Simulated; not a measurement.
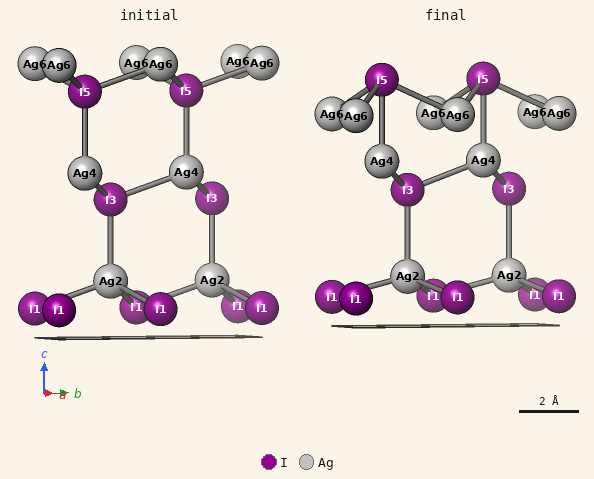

The structure of a slab of composition AgI (cut from the F-43m phase) before (left) and after (right) a relaxation, at one scale.

Style: ball-and-stick. Shown: the 1 × 2 repeat of the cell, outlined in the plane, without the vacuum, from a free direction.

Case: (1 1 1) slab, atoms relaxed. The slab is the (1 1 1) face of AgI.

These are results of an electronic-structure code, DFT PBEsol, scalar-relativistic, plane waves, PAW, not measurements. Set-up: plane-wave cutoff 420 eV; k-point mesh 6 × 6 × 1; occupations gaussian; smearing width 0.05 eV; no spin polarisation; dipole correction; atoms relaxed in a fixed cell; force threshold 0.02 eV/Å; at most 60 steps.

Q: What changed between the two?

A: After 12 accepted moves (13 points after the start) the energy has fallen by 0.523 eV per cell of the calculation. Largest force component: 0.67 eV/Å at the start, 0.0041 eV/Å at the end. 1 step only repeated the SCF at the same geometry. Ag6 moves most relative to the structure's centre: 1.72 Å along the normal (−c). By element the largest moves are Ag 1.72 Å, I 0.41 Å. The cell stays as it was. Some distances before and after: Ag2–I3 2.793 → 2.962 Å, I5–Ag6 2.793 → 2.892 Å, I1–Ag2 2.793 → 2.723 Å, I3–Ag4 2.793 → 2.820 Å. Among the angles between lasting bonds that change: Ag4–I5–Ag6 109.5° → 65.6°, Ag6–I5–Ag6 109.5° → 104.1°, I5–Ag6–I5 109.5° → 104.1°.

The PBEsol relaxation behind this (6 atoms in its input) needed 2.6 min of wall time on one thread (processor not recorded). The program was a development build.
